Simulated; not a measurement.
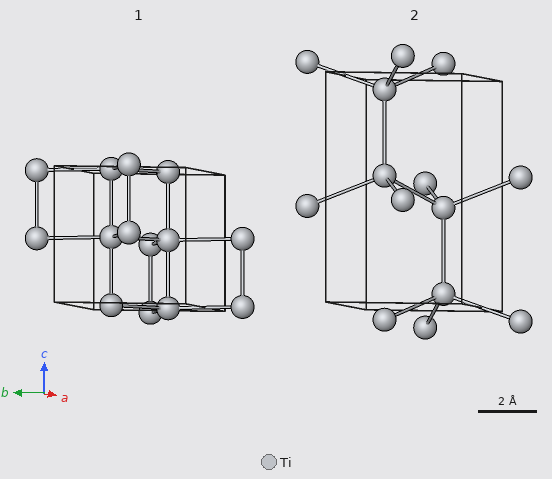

Two geometries of solid Ti (a generated structure, set up in P6_3/mmc) (coarse preliminary run), drawn at one scale. One is the start of a relaxation, the other its converged end. The picture is a ball-and-stick view of the cell of the calculation, seen from a free direction.

Level of theory: DFT PBEsol, scalar-relativistic, plane waves, PAW. Set-up: plane-wave cutoff 420 eV; k-point mesh 6 × 6 × 4; occupations gaussian; smearing width 0.1 eV; no spin polarisation; cell and atoms relaxed; force threshold 0.05 eV/Å; at most 60 steps.

Which one is relaxed?

Answer. Structure 1 is the relaxed one. Case: Ge → Ti on all its sites, cell and atoms relaxed. The energy falls by 6.708 eV per cell of the calculation in 11 accepted moves (13 points after the start). The largest force component goes from 0.11 to 0.0013 eV/Å. Pressure: −8.38 GPa at the start and 0.01 GPa at the end. The line search rejected the trial step at point 10 of the run, counted from 0. The SCF was repeated once at an unchanged geometry on a basis and grid sized afresh for the cell, which shifted the energy by 3.2 meV per cell of the calculation at most. The largest moves relative to the cell, 0.30 Å, are those of Ti atoms. Cell: a = b 4.857 → 4.687 Å (−3.5 %), c 8.016 → 4.747 Å (−40.8 %). Volume −44.9 %. Some distances before and after: Ti–Ti 5.016 → 2.374 Å, Ti–Ti 2.999 → 2.373 Å, Ti–Ti 2.980 → 2.706 Å. New near contacts form: Ti–Ti (5.02 → 2.37 Å). Bond angles that change, for instance: Ti–Ti–Ti 109.8° → 90.0°, Ti–Ti–Ti 109.2° → 120.0°. The space group (tolerance 0.01 Å) goes from P6_3/mmc (No. 194) to P6/mmm (No. 191). The run took 100 s on 1 thread of Intel(R) Xeon(R) Platinum 8175M CPU @ 2.50GHz (Skylake/Cascade Lake) (shared host), peak memory 0.51 GiB.
